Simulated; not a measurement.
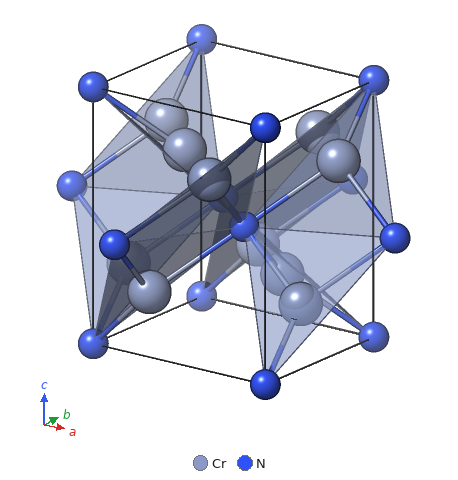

Crystal structure, polyhedral style, seen slightly off an axis. One conventional unit cell is framed, with atoms on its boundary repeated. Some atoms of the next cells are drawn as well.

Cr2N, space group P-31m (No. 162), a = 4.772 Å, b = 4.772 Å, c = 4.403 Å, α = 90.00°, β = 90.00°, γ = 120.00°. The starting point was a measured structure from the Crystallography Open Database. Earlier steps of the study may have refined or changed the cell and positions. It was run through an electronic-structure code as a DFT input.

This one geometry was computed with an electronic-structure code (DFT, plane waves, PAW) at three levels of theory: LDA, r2SCAN and PBE.

Question: Which level gives the highest pressure at this volume, and what does that say about its equilibrium volume?

Answer: Highest: PBE (0.0 GPa), which points to the largest equilibrium volume. Lowest, with the smallest volume: LDA (-17.3 GPa). Levels within 0.5 GPa of each other can't be told apart.

Question: How does the band gap change with the level of theory?

Answer: All levels give a metal.

Question: Collect the results in a table.

Answer:
| level | cutoff (eV) | k-mesh of the run's cell | gap (eV) | pressure (GPa) |
| --- | --- | --- | --- | --- |
| LDA | 420 | 12×12×8 | metal | -17.3 |
| r2SCAN | 500 | 12×12×8 | metal | -5.7 |
| PBE | 420 | 12×12×8 | metal | 0.0 |

Gaps are taken on the k-mesh or band path of each run.

Wall times with 9 atoms in the input: LDA single point, 3.7 min; PBE single point, 4.8 min; r2SCAN single point, 5.8 min. They ran on one thread of Intel Xeon at 2.7 GHz. Launch command: `dft run input.yaml --threads 1 --pin off --max-ram 2560MiB --backend cpu --events-out ev --progress --plain --runs-dir out`. This isn't a like-for-like benchmark. The hosts were shared with other jobs. The program was a development build.
